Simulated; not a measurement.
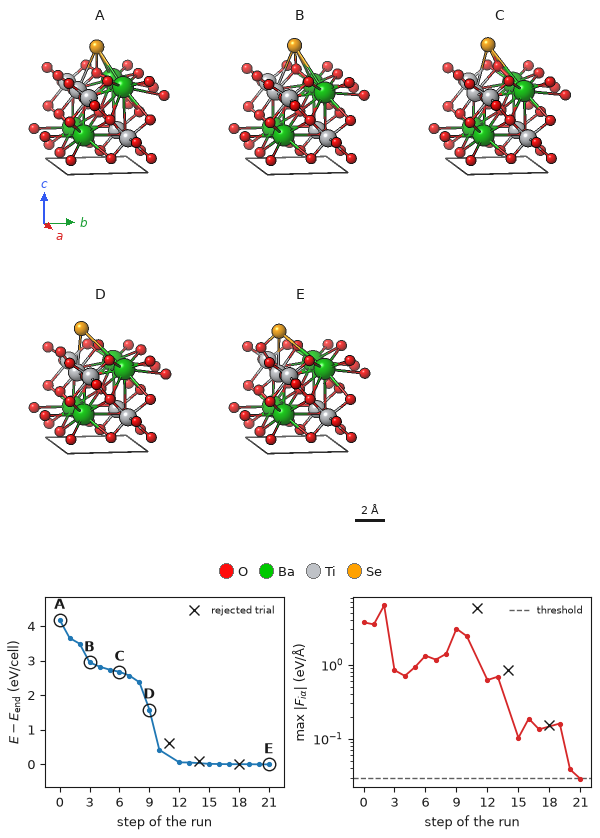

Frames of a constrained relaxation of a slab of composition Ba$_{4}$Ti$_{4}$SeO$_{16}$ (cut from the R3m phase), marked on the history of the run. The picture is a ball-and-stick view of the cell of the calculation, outlined in the plane, without the vacuum (origin shifted), seen slightly off an axis.

Case: Se put at a top O site. The slab is the (1 1 0) face of BaTiO3 with Se on it. 10 atoms are held fixed.

Method: DFT PBE, scalar-relativistic, plane waves, PAW. Settings: plane-wave cutoff 420 eV; k-point mesh 4 × 5 × 1; occupations gaussian; smearing width 0.05 eV; collinear spin; dipole correction; atoms relaxed in a fixed cell; force threshold 0.03 eV/Å; at most 70 steps.

> Describe the path.

The atom that moves furthest is the Se atom (1.33 Å at 75° to the normal (−c side)). By element the largest moves are Se 1.33 Å, O 0.53 Å, Ti 0.33 Å, Ba 0.26 Å. The cell stays as it was. Among the contacts that change: O–Se 3.394 → 1.714 Å, Ba–Se 3.618 → 4.370 Å, Ba–Se 3.631 → 4.301 Å, O–Ti 1.789 → 2.406 Å. New near contacts form, among them: O–Se (3.39 → 1.71 Å). Bond angles that change, for instance: Ti–O–Se 130.9° → 93.2°, Ba–O–Se 106.5° → 135.0°, Ba–O–Se 106.4° → 133.9°. Over 18 accepted moves (21 points after the start) the energy falls by 4.182 eV per cell of the calculation. Largest force component left free by the constraints: 3.8 eV/Å at the start, 0.029 eV/Å at the end. The line search rejected the trial steps at points 11, 14, 18 of the run, counted from 0. From step 0 to 3: Ba atoms move most (0.40 Å), energy −1.230 eV per cell of the calculation. From step 3 to 6: the Se atom moves most (0.48 Å), energy −0.273 eV per cell of the calculation. From step 6 to 9: the Se atom moves most (0.58 Å), energy −1.091 eV per cell of the calculation. From step 9 to 21: an O atom moves most (0.31 Å), energy −1.587 eV per cell of the calculation.

Limits of the set-up: the periodic images lie only 5.8 Å apart, so the values are limited by the cell's size.

Timing: the PBE relaxation behind this (25 atoms in its input) needed 72 min on 4 threads of Arm Neoverse V2, with a peak memory of 4.6 GiB. Command: `dft run input.yaml --threads 4 --pin off --max-ram 10240MiB --backend cpu --events-out ev --progress --plain --runs-dir out`. The host was shared, and the program was a development build.
